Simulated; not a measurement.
System: wurtzite GaN, space group P6_3mc (No. 186), 4 atoms in the cell, relaxed with r2SCAN; a = 3.183 Å, c = 5.184 Å (hexagonal axes). Starting point: PBE, built-in PAW set, no spin polarisation, no spin-orbit coupling, 6×6×4 k mesh, 420 eV cutoff, fixed occupations. Many-body step: G0W0 with empty bands 135, screening cutoff 120 eV and frequency treatment contour deformation.

In PBE the smallest gap over these k points is 1.93 eV, with direct gaps of 1.93 eV at Γ, 4.80 eV at A and 6.08 eV at M.

> What does G0W0 give?

Over the k points that were corrected, the smallest gap goes from 1.93 eV in PBE (direct at Γ) to 3.06 eV in G0W0 (direct at Γ), a change of +1.13 eV (+59 %). Counted from the valence top, the lowest empty level moves by +1.13 eV at Γ, +1.29 eV at A and +0.97 eV at M; over the 15 points that were corrected the shifts run from +0.76 to +1.34 eV: a spread of 0.58 eV on a mean of 1.12 eV, so one scissor shift doesn't describe this level. Only two empty levels a point were corrected, so a higher one could drop under them. The top filled level also moves against the valence top, by −0.31 eV at K. The quasiparticle weight (renormalisation factor) lies between 0.76 and 0.82 for the top filled and first empty levels.

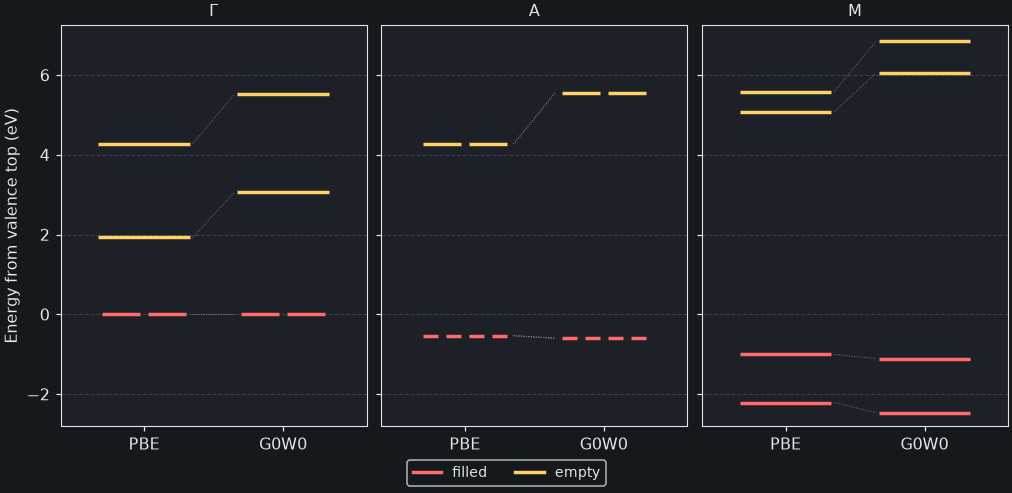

Levels at Γ, A and M in PBE and in G0W0, each set counted from its own valence top. Degenerate partners of corrected states are drawn at the same energy.

| k point | PBE direct gap (eV) | G0W0 direct gap (eV) |
| --- | --- | --- |
| Γ | 1.93 | 3.06 |
| A | 4.80 | 6.15 |
| M | 6.08 | 7.15 |

The filled d shell of Ga makes such GW gaps lie low. The k mesh is thin for GW. Bands, cutoffs and mesh are finite, so these values aren't at the basis limit.

The run behind this (4 atoms in its input) needed 44 s of wall time on 2 threads (processor not recorded). Launch command: `dft run input.yaml --threads 2 --pin off --max-ram 2211MiB --backend cpu --events-out ev --progress --plain --runs-dir out`. The program was a development build.
